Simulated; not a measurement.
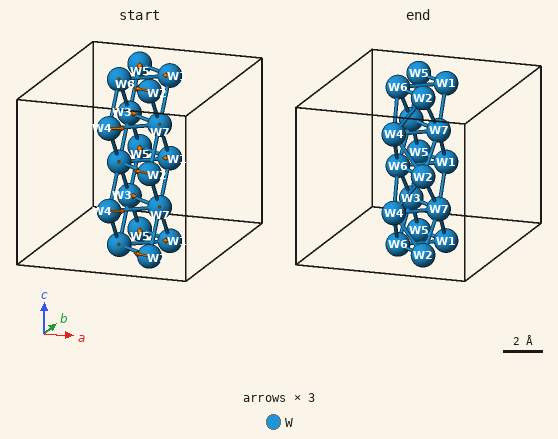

The structure of a wire of composition W before (left) and after (right) a relaxation, at one scale. The orange arrows give the displacements (the part carried along by the change of the cell is left out), magnified 3 times.

A ball-and-stick model of the 2 repeat of the cell, with the vacuum cut short, seen slightly off an axis.

Case: wire along [1 1 0], 7 atoms a period.

These are results of DFT PBEsol, scalar-relativistic, plane waves, PAW, not measurements.

Input
```yaml
crystal:
  lattice:
    - [11.2, 0.0, 0.0]
    - [0.0, 14.0, 0.0]
    - [0.0, 0.0, 4.4609210303]
  atoms:
    - { symbol: W, position: [0.5995741301, 0.5563276341, 0.0] }
    - { symbol: W, position: [0.5995741301, 0.3310170976, 0.0] }
    - { symbol: W, position: [0.4004258699, 0.5563276341, 0.5] }
    - { symbol: W, position: [0.4004258699, 0.3310170976, 0.5] }
    - { symbol: W, position: [0.4004258699, 0.6689829024, 0.0] }
    - { symbol: W, position: [0.4004258699, 0.4436723659, 0.0] }
    - { symbol: W, position: [0.5995741301, 0.4436723659, 0.5] }
basis:
  ecutwfc: 420
kpoints:
  mp_grid: { grid: [1, 1, 12] }
hamiltonian:
  xc: pbesol
scf:
  occupations: { method: gaussian, width: 0.05 }
output:
  forces: true
  stress: true
  eigenvalues: true
  populations: true
  write_density: true
  write_potential: true
  elf: true
  volumetric_format: npy
relax:
  adjacent_minimum: "off"
  f_tol: 0.02
  max_steps: 45
  cell: { fix: [a, b, alpha, beta, gamma], stress_tol: 0.03 }
```

Command:
```bash
dft run input.yaml --threads 4 --pin off --max-ram 11264MiB --backend cpu --events-out ev --progress --plain --runs-dir out
```

Summarise the run.

Answer. The energy falls by 3.930 eV per cell of the calculation in 6 accepted moves (10 points after the start). The largest force component goes from 4.7 to 0.019 eV/Å. The line search rejected the trial steps at points 3, 5, 7 of the run, counted from 0. The SCF was repeated once at an unchanged geometry on a basis and grid sized afresh for the cell, which shifted the energy by 1.6 meV per cell of the calculation at most. The largest move relative to the centre of the atoms is that of W2, 0.36 Å. Along the periodic axis the drawn cell goes c 8.922 → 8.494 Å (−4.8 %). Some distances before and after: W2–W4 3.154 → 2.665 Å, W1–W5 2.732 → 2.399 Å, W1–W3 3.154 → 2.862 Å, W2–W6 2.732 → 2.442 Å. Bond angles that change, for instance: W3–W6–W4 180.0° → 168.9°, W1–W7–W2 180.0° → 170.1°, W2–W7–W4 70.5° → 63.3°. The run took 2.3 min on 4 threads of Arm Neoverse V1 (shared host), peak memory 1.2 GiB.

Limits of the set-up: the k-point mesh may be coarse for a cell with partly filled bands.
